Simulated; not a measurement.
BeS: geometry relaxation

The run: geometry relaxation of BeS (2 atoms in the cell). Method and program: DFT r2SCAN, scalar-relativistic, plane waves, PAW, no spin polarisation.

The structure derives from an entry of the Crystallography Open Database. Figures and captions count atoms from 1; the log counts them from 0 in places.

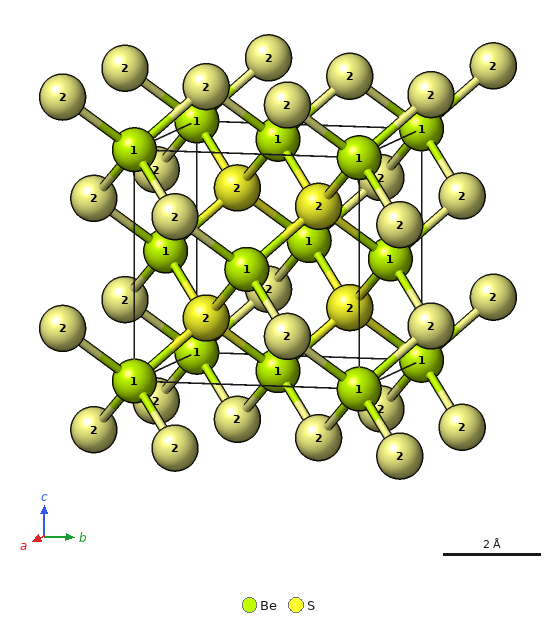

Figure 1. The starting structure (ball-and-stick view of the cell 4 times as large as that of the calculation, set on its symmetry axes, seen slightly off an axis; neighbours outside the cell are drawn fainter; atoms are numbered from 1 in the order of the input).

### Input
```yaml
crystal:
  lattice:
    - [0.0, 2.425, 2.425]
    - [2.425, 0.0, 2.425]
    - [2.425, 2.425, 0.0]
  atoms:
    - { symbol: Be, position: [0.0, 0.0, 0.0] }
    - { symbol: S, position: [0.25, 0.25, 0.25] }
basis:
  ecutwfc: 500
kpoints:
  mp_grid: { grid: [8, 8, 8] }
hamiltonian:
  xc: r2scan
scf:
  occupations: { method: gaussian, width: 0.02 }
output:
  forces: true
  stress: true
  eigenvalues: true
  write_density: true
  write_potential: true
  elf: true
  volumetric_format: npy
relax:
  adjacent_minimum: "off"
  f_tol: 0.005
  max_steps: 80
  cell: { stress_tol: 0.05 }
```

Hardware: 1 thread of an Arm (aarch64) CPU, shared host.

Run as:
```bash
dft run input.yaml --threads 1 --pin off --max-ram 2560MiB --backend cpu --events-out ev --progress --plain --runs-dir out
```

### Log
```
Engine: dft, aarch64-unknown-linux-gnu
Pseudopotentials: kind: paw
Pseudopotential: Be, paw, valence charge 2, recommended cutoff 500 eV (meta_gga), Be.paw
Pseudopotential: S, paw, valence charge 6, recommended cutoff 500 eV (meta_gga), S.paw
Functional definition: r2SCAN
  parameter k0 = 0.174
  parameter k1 = 0.065
  parameter a1 = 4.9479
  exchange = r2scan_x(k0 = k0, k1 = k1, a1 = a1)
  correlation = r2scan_c
Crystal: 2 atoms, lattice volume = 28.521 Å³
Basis set: ecut = 500 eV, 725 PW (Γ), exchange–correlation on 108×108×108 points (64 copies of the dense FFT grid, shifted against one another)
Bands: 8, of which v1, the nominal top of the filled ones, is band 4 counted from 1 (3 counted from 0)
Symmetry: 24 space group operations
Space group: F-43m (ITA 216), of the structure as read, at distance tolerance 3.1e-5 Å
k-points: 29 of 512 (time reversal used)
Non-local potential: Be, projectors of the file, l = 0: 2, l = 1: 2, l = 2: 1
Non-local potential: S, projectors of the file, l = 0: 2, l = 1: 2, l = 2: 2
PAW form: soft (Blöchl's): semilocal exchange-correlation on the pseudo side does not see the compensation charge
PAW frozen core: Be, regenerated for the run's functional (the file was generated under x = pbe(κ = 0.804, μ = 0.2195149727645171), c = pbe(β = 0.06672455060314922))
PAW frozen core: S, regenerated for the run's functional (the file was generated under x = pbe(κ = 0.804, μ = 0.2195149727645171), c = pbe(β = 0.06672455060314922))
PAW one-centre angular grid: Be, 302 points (default); XC on 255 of its mesh's 2635 points in the sphere
PAW one-centre angular grid: S, 302 points (default); XC on 160 Gauss nodes
Initial density: superposition of atomic densities (neutral atoms: chi_scale 0, normalization atom), corrected by the library's trained network
Initial wavefunctions: pseudopotential atomic-orbital guess
Functional: x = r2scan, c = r2scan; τ floored in thin density (d = 2e-4 eV/Å³)
SCF iter   1: F=—  HF=-1001.520595 eV  |F-HF|=—  |Δ(HF+E_count)|=         —  Δρ=4.79e-3  dr2=5.25e-3  dr2_τ=2.98e-2  ethr=1.77e-3  ⟨swp⟩=5.9  Hψ=1993  notcnv=0
preconditioner: auto → none  [insulator: Δε(μ)=3.468 eV  Ē_g=13.645 eV  σ=0.020 eV  W_gap=1.00  n_scr=0 (ndim 8)  ℏωp=19.7 eV  f_vac=0.000  D(μ)=0.00/eV (n_scr^D=0)  ε∞_Penn≈3.1]
SCF iter   2: F=—  HF=-1001.594389 eV  |F-HF|=—  |Δ(HF+E_count)|=   7.38e-2  Δρ=3.09e-3  dr2=2.14e-3  dr2_τ=2.89e-5  ethr=6.56e-5  ⟨swp⟩=2.7  Hψ=726  notcnv=0
SCF iter   3: F=—  HF=-1001.594999 eV  |F-HF|=—  |Δ(HF+E_count)|=   6.10e-4  Δρ=1.48e-3  dr2=9.06e-4  dr2_τ=3.71e-5  ethr=2.67e-5  ⟨swp⟩=2.1  Hψ=463  notcnv=0
SCF iter   4: F=—  HF=-1001.594970 eV  |F-HF|=—  |Δ(HF+E_count)|=   2.96e-5  Δρ=4.01e-4  dr2=6.64e-5  dr2_τ=6.37e-7  ethr=1.13e-5  ⟨swp⟩=2.8  Hψ=452  notcnv=0
SCF iter   5: F=—  HF=-1001.594978 eV  |F-HF|=—  |Δ(HF+E_count)|=   8.59e-6  Δρ=1.74e-5  dr2=4.75e-8  dr2_τ=5.23e-9  ethr=8.30e-7  ⟨swp⟩=2.0  Hψ=335  notcnv=0
SCF iter   6: F=-1001.594978 eV  HF=-1001.594978 eV  |F-HF|=9.61e-10  |Δ(HF+E_count)|=   1.58e-7  Δρ=3.16e-6  dr2=2.93e-9  dr2_τ=2.41e-10  ethr=5.94e-10  ⟨swp⟩=6.1  Hψ=1289  notcnv=0
SCF 1 converged in 6 iterations: F = -1001.594978 eV  dr2 = 2.93e-9
  greatest PAW one-centre occupation: 0.869 electrons in one spin orbital (limit 2), on the S atom at site 1 (counted from 0), in its partial waves of l = 0
relax step   1: F+E_penalty+E_count = -1001.59497829 eV  Δ(F+E_penalty+E_count) = +0.000e0 eV  max|allowed force component| = 1.422e-16 eV/Å  Δτ_max = 0.0000 Å  P = +1.146 GPa  Ω = 28.521 Å³  (6 SCF iters, dr2 threshold 1.00e-7 eV, accepted)
Crystal: 2 atoms, lattice volume = 28.718 Å³
Initial density: handed on by an earlier stage of this run
Initial wavefunctions: those handed on with the density
iter 1 solved again at ethr=1.36e-6 eV; its pass at ethr=3.10e-3 eV (dr2=1.09e-4 eV) is discarded
SCF iter   1: F=—  HF=-1001.595797 eV  |F-HF|=—  |Δ(HF+E_count)|=         —  Δρ=5.14e-4  dr2=1.05e-4  dr2_τ=4.65e-5  ethr=1.36e-6  ⟨swp⟩=2.0  Hψ=2010  notcnv=0
preconditioner: auto → none  [insulator: Δε(μ)=3.582 eV  Ē_g=13.599 eV  σ=0.020 eV  W_gap=1.00  n_scr=0 (ndim 8)  ℏωp=19.6 eV  f_vac=0.000  D(μ)=0.00/eV (n_scr^D=0)  ε∞_Penn≈3.1]
SCF iter   2: F=—  HF=-1001.595941 eV  |F-HF|=—  |Δ(HF+E_count)|=   1.43e-4  Δρ=2.20e-4  dr2=1.91e-5  dr2_τ=1.87e-7  ethr=1.31e-6  ⟨swp⟩=2.6  Hψ=382  notcnv=0
SCF iter   3: F=—  HF=-1001.595939 eV  |F-HF|=—  |Δ(HF+E_count)|=   1.14e-6  Δρ=6.13e-5  dr2=1.33e-6  dr2_τ=1.69e-7  ethr=2.39e-7  ⟨swp⟩=2.0  Hψ=348  notcnv=0
SCF iter   4: F=-1001.595939 eV  HF=-1001.595939 eV  |F-HF|=1.61e-9  |Δ(HF+E_count)|=   3.92e-7  Δρ=1.39e-5  dr2=3.81e-8  dr2_τ=1.24e-9  ethr=2.50e-9  ⟨swp⟩=9.3  Hψ=1666  notcnv=0
SCF 2 converged in 4 iterations: F = -1001.595939 eV  dr2 = 3.81e-8
  greatest PAW one-centre occupation: 0.868 electrons in one spin orbital (limit 2), on the S atom at site 1 (counted from 0), in its partial waves of l = 0
relax step   2: F+E_penalty+E_count = -1001.59593906 eV  Δ(F+E_penalty+E_count) = -9.608e-4 eV  max|allowed force component| = 6.708e-17 eV/Å  Δτ_max = 0.0000 Å  P = +0.454 GPa  Ω = 28.718 Å³  energy of the carried Pulay correction = -2.003e-5 eV  (4 SCF iters, dr2 threshold 2.00e-7 eV, accepted)
Crystal: 2 atoms, lattice volume = 28.849 Å³
iter 1 solved again at ethr=5.89e-7 eV; its pass at ethr=3.10e-3 eV (dr2=4.71e-5 eV) is discarded
SCF iter   1: F=—  HF=-1001.596052 eV  |F-HF|=—  |Δ(HF+E_count)|=         —  Δρ=3.35e-4  dr2=4.54e-5  dr2_τ=2.01e-5  ethr=5.89e-7  ⟨swp⟩=2.0  Hψ=2019  notcnv=0
preconditioner: auto → none  [insulator: Δε(μ)=3.591 eV  Ē_g=13.572 eV  σ=0.020 eV  W_gap=1.00  n_scr=0 (ndim 8)  ℏωp=19.6 eV  f_vac=0.000  D(μ)=0.00/eV (n_scr^D=0)  ε∞_Penn≈3.1]
SCF iter   2: F=—  HF=-1001.596114 eV  |F-HF|=—  |Δ(HF+E_count)|=   6.18e-5  Δρ=1.43e-4  dr2=8.21e-6  dr2_τ=8.54e-8  ethr=5.68e-7  ⟨swp⟩=2.3  Hψ=356  notcnv=0
SCF iter   3: F=—  HF=-1001.596114 eV  |F-HF|=—  |Δ(HF+E_count)|=   3.55e-7  Δρ=4.04e-5  dr2=5.74e-7  dr2_τ=7.44e-8  ethr=1.03e-7  ⟨swp⟩=2.0  Hψ=347  notcnv=0
SCF iter   4: F=-1001.596114 eV  HF=-1001.596114 eV  |F-HF|=3.75e-11  |Δ(HF+E_count)|=   1.62e-7  Δρ=9.21e-6  dr2=1.61e-8  dr2_τ=5.27e-10  ethr=2.50e-9  ⟨swp⟩=9.0  Hψ=1660  notcnv=0
SCF 3 converged in 4 iterations: F = -1001.596114 eV  dr2 = 1.61e-8
relax step   3: F+E_penalty+E_count = -1001.59611357 eV  Δ(F+E_penalty+E_count) = -1.745e-4 eV  max|allowed force component| = 6.939e-17 eV/Å  Δτ_max = 0.0000 Å  P = +0.007 GPa  Ω = 28.849 Å³  energy of the carried Pulay correction = -3.320e-5 eV  (4 SCF iters, dr2 threshold 2.00e-7 eV, accepted)
Initial wavefunctions: pseudopotential atomic-orbital guess (no wavefunctions were taken with the density)
iter 1 solved again at ethr=4.19e-7 eV; its pass at ethr=3.10e-3 eV (dr2=3.35e-5 eV) is discarded
SCF iter   1: F=—  HF=-1001.596141 eV  |F-HF|=—  |Δ(HF+E_count)|=         —  Δρ=1.21e-5  dr2=1.90e-8  dr2_τ=6.32e-9  ethr=4.19e-7  ⟨swp⟩=2.8  Hψ=2590  notcnv=0
eigensolver tolerance schedule: the retry pair's looser diagonalisation over-reported the residual by 1763.05 of it (diagonalisation noise at 0.31 of the residual, at the tolerance the schedule requests for it); recorded, not acted on — ethr = c·dr2/N_el stays at c = 1.0e-1
preconditioner: auto → none  [insulator: Δε(μ)=3.589 eV  Ē_g=13.572 eV  σ=0.020 eV  W_gap=1.00  n_scr=0 (ndim 8)  ℏωp=19.6 eV  f_vac=0.000  D(μ)=0.00/eV (n_scr^D=0)  ε∞_Penn≈3.1]
SCF iter   2: F=—  HF=-1001.596142 eV  |F-HF|=—  |Δ(HF+E_count)|=   5.26e-7  Δρ=5.20e-6  dr2=2.15e-9  dr2_τ=1.01e-9  ethr=2.38e-10  ⟨swp⟩=2.2  Hψ=355  notcnv=0
SCF iter   3: F=—  HF=-1001.596142 eV  |F-HF|=—  |Δ(HF+E_count)|=   8.31e-9  Δρ=1.91e-6  dr2=2.95e-10  dr2_τ=1.23e-10  ethr=2.68e-11  ⟨swp⟩=2.7  Hψ=356  notcnv=0
SCF iter   4: F=-1001.596142 eV  HF=-1001.596142 eV  |F-HF|=1.02e-12  |Δ(HF+E_count)|=   1.33e-9  Δρ=8.48e-8  dr2=1.69e-12  dr2_τ=1.59e-13  ethr=1.00e-12  ⟨swp⟩=4.4  Hψ=1049  notcnv=0
SCF 4 converged in 4 iterations: F = -1001.596142 eV  dr2 = 1.69e-12
relax step   4: F+E_penalty+E_count = -1001.59614165 eV  Δ(F+E_penalty+E_count) = -2.808e-5 eV  max|allowed force component| = 4.452e-17 eV/Å  Δτ_max = 0.0000 Å  P = +0.008 GPa  Ω = 28.849 Å³  stress off target by 7.69e-3 GPa  SCF on the basis re-selected at this cell (its energy is not comparable with the rows above)  (4 SCF iters)
```

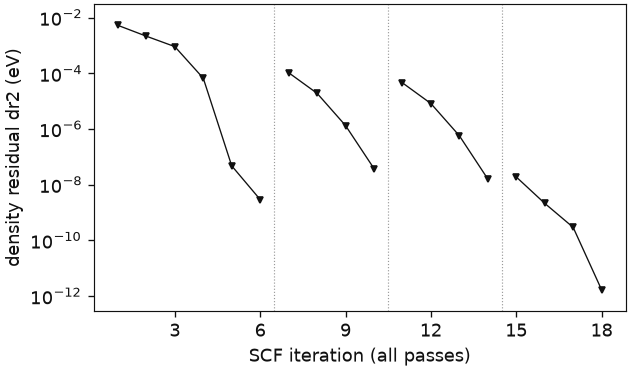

Figure 2. Convergence of the self-consistent field: density residual dr2 against the SCF iteration. The dotted lines part the SCF passes of the relaxation: geometry steps, rejected trials and re-solves on a re-selected basis. The passes take 6, 4, 4 and 4 iterations.

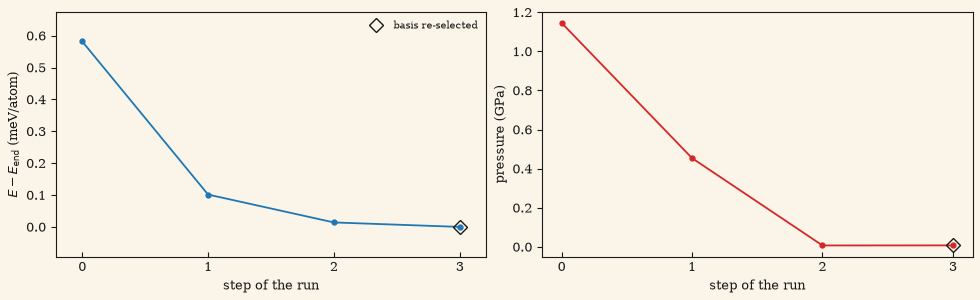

Figure 3. Progress of the relaxation, step by step (the first geometry is step 0 here and step 1 in the log). The energy falls by 0.6 meV per atom in 2 geometry steps. All forces vanish by symmetry, so only the cell relaxes. Pressure: 1.15 GPa at the start and 0.01 GPa at the end. No atom moves by more than 0.005 Å relative to the cell. A last SCF at the same geometry on a re-selected plane-wave basis shifts the energy by next to nothing (0.0 meV per atom).

```
basis re-selected at this cell: Δ(F+E_penalty+E_count) = -2.808e-5 eV, ΔP = +0.000 GPa vs the last step (what re-selecting the basis moved, of the pressure what is left beyond the Pulay correction that the steps carried, after the strain that the cell walked since its last selection, with what the two solves' SCF thresholds leave and, on support functions, any second-order correction that the steps lacked; it is no measure of the basis error at this ecutwfc). This SCF's stress stands 7.69e-3 GPa from its target on what of the cell is left free (relax.cell.stress_tol is 5.00e-2 GPa) and its largest allowed force component is 4.45e-17 eV/Å (relax.f_tol is 5.00e-3 eV/Å): within both
SCF converged after 4 iterations
Free energy (F): -1001.596142 eV
Harris-Foulkes:  -1001.596142 eV  (|F-HF|=1.02e-12)
Internal energy: -1001.596142 eV  (E = F + TS)
E sigma→0 (E₀):  -1001.596142 eV
Fermi energy:    6.794152 eV
--- Per-component energies (eV) ---
  E_band       = -2.449264
  E_kinetic    = 127.847645
  E_local      = -116.558767  (includes V_loc(G=0)·N_el)
  E_nonlocal   = 32.283316
  E_hartree    = 36.250386
  E_xc         = -111.195104
  E_vxc        = -117.426922  (∫ρ·V_xc dr)
  E_paw        = -670.424441  (= ΣΔE_a)
  E_vpaw       = -6.404506  (= ΣTr[D̂ρ^β])
  E_aug_tail   = 0.000001  (compensation charges beyond the density's cutoff)
  E_vtau       = 5.309185  (kinetic-family band-sum trace: ∫τ·v_τ [+ j·A + Jᵃ·Aᵃ] dr)
  E_ewald      = -299.677383
  E_core_change = -0.121794  (= ΣΔE_core)
  E_smearing   = -0.000000  (= −TS)
  E_closure    = 0.000000  (closes the sum)
  Σ components = -1001.596142   (vs F -1001.596142, Δ=0.00e0)
--- Forces (eV/Å), atoms counted from 1 ---
  atom   1  Be     0.00000000    -0.00000000    -0.00000000
  atom   2  S     -0.00000000    -0.00000000    -0.00000000
  max |Σ_I F_I| component: 1.30e-16 eV/Å
--- Stress (GPa, compression-positive) ---
        0.007688      -0.000000      -0.000000
       -0.000000       0.007688       0.000000
       -0.000000       0.000000       0.007688
  P = ⅓ Tr σ = 0.0077 GPa (0.077 kbar)
--- Band table (eV; the first three rows and the last of 29) ---
  k-point 0: bands = ["-9.2216", "4.9996", "4.9996", "4.9996", "11.2338", "11.2338", "11.2338", "11.5816"]
  k-point 1: bands = ["-9.0390", "3.7997", "4.8018", "4.8018", "11.2100", "11.5983", "11.5983", "12.8189"]
  k-point 2: bands = ["-8.5370", "1.6548", "4.4022", "4.4022", "11.1387", "12.1497", "12.1497", "14.9938"]
  k-point 28: bands = ["-6.9605", "0.6384", "1.0819", "1.6443", "11.9413", "13.6788", "14.1987", "14.4192"]
--- Relaxed structure (3 steps of the walk, 3 accepted, 1 SCFs on fresh bases) ---
  F+E_penalty+E_count = -1001.59614165 eV   max|allowed force component| = 4.452e-17 eV/Å   (the final SCF, on the basis selected at the relaxed cell)
  cell:  # Å, volume = 28.8486 Å³
    - [1.5349808249097966e-33, 2.4342492576018246, 2.4342492576018246]
    - [2.4342492576018246, 2.503101511159959e-33, 2.4342492576018246]
    - [2.4342492576018246, 2.4342492576018246, 1.2738430082238978e-33]
  atoms:
    - { symbol: Be, position: [-3.515980353799722e-35, 5.340153690300519e-34, 2.6018254618117947e-34] }
    - { symbol: S, position: [0.25, 0.25, 0.25] }
```

### Trajectory as extended XYZ (Å, eV, eV/Å), 4 frames, from step=1 to step=4
```
2
Lattice="0.0000 2.4250 2.4250 2.4250 0.0000 2.4250 2.4250 2.4250 0.0000" Properties=species:S:1:pos:R:3:forces:R:3 step=1 energy=-1001.59498 pressure_GPa=1.15
Be    0.0000    0.0000    0.0000    0.0000   0.0000   0.0000
S     1.2125    1.2125    1.2125    0.0000   0.0000   0.0000
2
Lattice="0.0000 2.4306 2.4306 2.4306 0.0000 2.4306 2.4306 2.4306 0.0000" Properties=species:S:1:pos:R:3:forces:R:3 step=2 energy=-1001.59594 pressure_GPa=0.45
Be    0.0000    0.0000    0.0000    0.0000   0.0000   0.0000
S     1.2153    1.2153    1.2153    0.0000   0.0000   0.0000
2
Lattice="0.0000 2.4342 2.4342 2.4342 0.0000 2.4342 2.4342 2.4342 0.0000" Properties=species:S:1:pos:R:3:forces:R:3 step=3 energy=-1001.59611 pressure_GPa=0.01
Be    0.0000    0.0000    0.0000    0.0000   0.0000   0.0000
S     1.2171    1.2171    1.2171    0.0000   0.0000   0.0000
2
Lattice="0.0000 2.4342 2.4342 2.4342 0.0000 2.4342 2.4342 2.4342 0.0000" Properties=species:S:1:pos:R:3:forces:R:3 step=4 energy=-1001.59614 pressure_GPa=0.01
Be    0.0000    0.0000    0.0000    0.0000   0.0000   0.0000
S     1.2171    1.2171    1.2171    0.0000   0.0000   0.0000
```

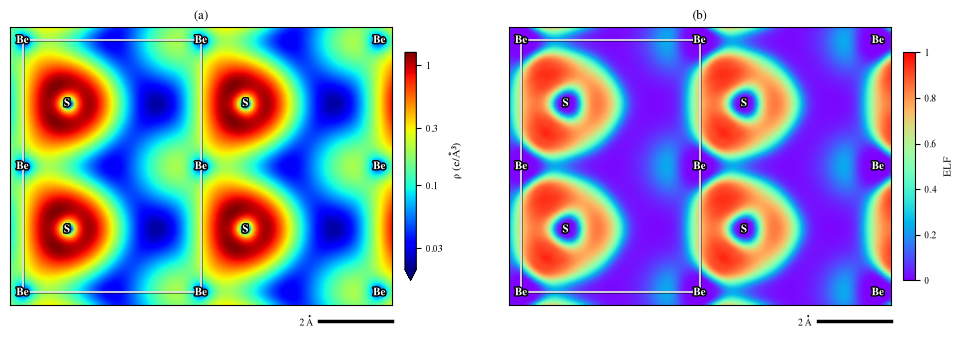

Figure 4. (a) valence pseudo-density; (b) ELF on the (110) plane of the conventional cell. The section cuts through Be and S sites. Away from the nuclei the density in this plane falls to 0.02 e/Å³ at its lowest. The plotted fields are those of the smooth pseudo-waves, so they aren't physical inside the PAW spheres.

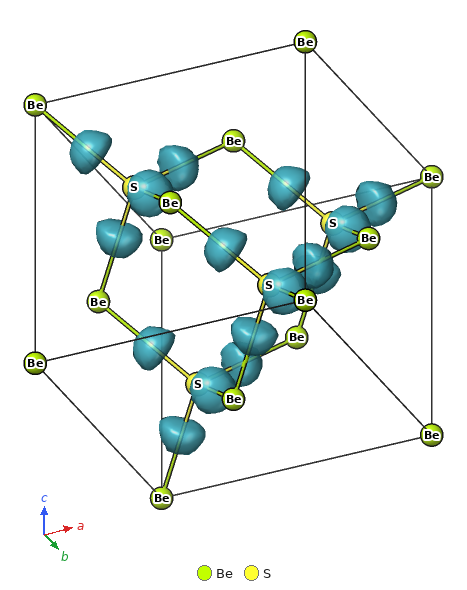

Figure 5. Isosurface of the electron localisation function at 0.9 (cyan), seen at an oblique angle. Core shells and regions of very low density are left out. Sticks mark near contacts. The outline is the cell set on symmetry axes. Values along some short contacts: Be–S (2.11 Å): the ELF peaks at about 0.95 between the atoms (a shared but strongly polarised pair).

### Results in brief

| quantity | value |
| --- | --- |
| outcome | converged |
| space group (tolerance 0.01 Å) | F-43m (216) |
| electrons treated | 8 |
| free energy | −1001.5961 eV |
| Fermi energy | 6.794 eV |
| gap on the k-point mesh | 3.59 eV |
| pressure | 0.01 GPa |
| final volume | 28.85 Å³ |
| largest force (length of the vector) at the end | under 0.001 eV/Å |
| final cell | a = 3.443 Å, b = 3.443 Å, c = 3.443 Å, α = 60.00°, β = 60.00°, γ = 60.00° |
| wall time | 9.6 s |
| peak memory | 0.36 GiB |
